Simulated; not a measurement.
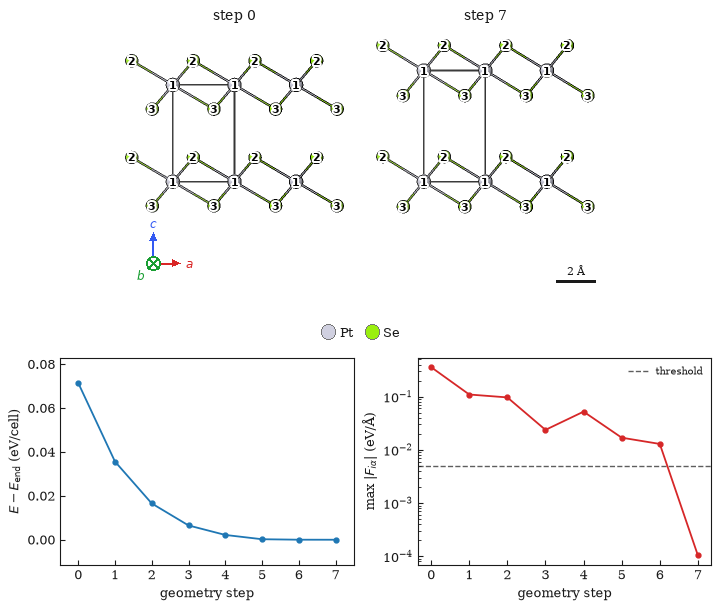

First and last geometry of a relaxation of solid PtSe$_{2}$ (set up in P-3m1), with the history of the run. The picture is a ball-and-stick view of the cell of the calculation, repeated 2 × 1 × 1 with one cell outlined, seen along the b axis.

Method: DFT r2SCAN, scalar-relativistic, plane waves, PAW.

Input file:
```yaml
crystal:
  lattice:
    - [3.7240006046, 0.0, 0.0]
    - [-1.8620003023, 3.2250791273, 0.0]
    - [0.0, 0.0, 5.062]
  atoms:
    - { symbol: Pt, position: [0.0, 0.0, 0.0] }
    - { symbol: Se, position: [0.3333333333, 0.6666666667, 0.25] }
    - { symbol: Se, position: [0.6666666667, 0.3333333333, 0.75] }
basis:
  ecutwfc: 500
kpoints:
  mp_grid: { grid: [12, 12, 8] }
hamiltonian:
  xc: r2scan
scf:
  occupations: { method: gaussian, width: 0.1 }
output:
  forces: true
  stress: true
  eigenvalues: true
  write_density: true
  write_potential: true
  elf: true
  volumetric_format: npy
relax:
  adjacent_minimum: "off"
  f_tol: 0.005
  max_steps: 80
  cell: { stress_tol: 0.05 }
```

Run as
```bash
dft run input.yaml --threads 1 --pin off --max-ram 2560MiB --backend cpu --events-out ev --progress --plain --runs-dir out
```

### Did the run converge, and what did it change?

The run was cut off at its time limit before the program reported convergence, but its last step already meets the force threshold: the largest component is 0.0001 eV/Å against 0.005 eV/Å. The pressure is within 0.01 GPa of its target. The largest moves relative to the cell, 0.14 Å, are those of Se2 and Se3. Se3 goes along +c. Pt stays in place. Cell: a = b 3.724 → 3.718 Å (−0.2 %), c 5.062 → 5.816 Å (+14.9 %). Volume +14.5 %. Among the contacts that change: Se2–Se3 3.321 → 3.848 Å, Pt1–Se2 2.495 → 2.515 Å. The space group stays P-3m1 (No. 164). The energy falls by 71.5 meV per cell of the calculation in 7 geometry steps. The largest force component goes from 0.36 to 0.0001 eV/Å. Pressure: 4.90 GPa at the start and 0.00 GPa at the end.

Limits of the set-up: without a dispersion correction the spacing of layers or molecules that only dispersion holds together is unreliable.
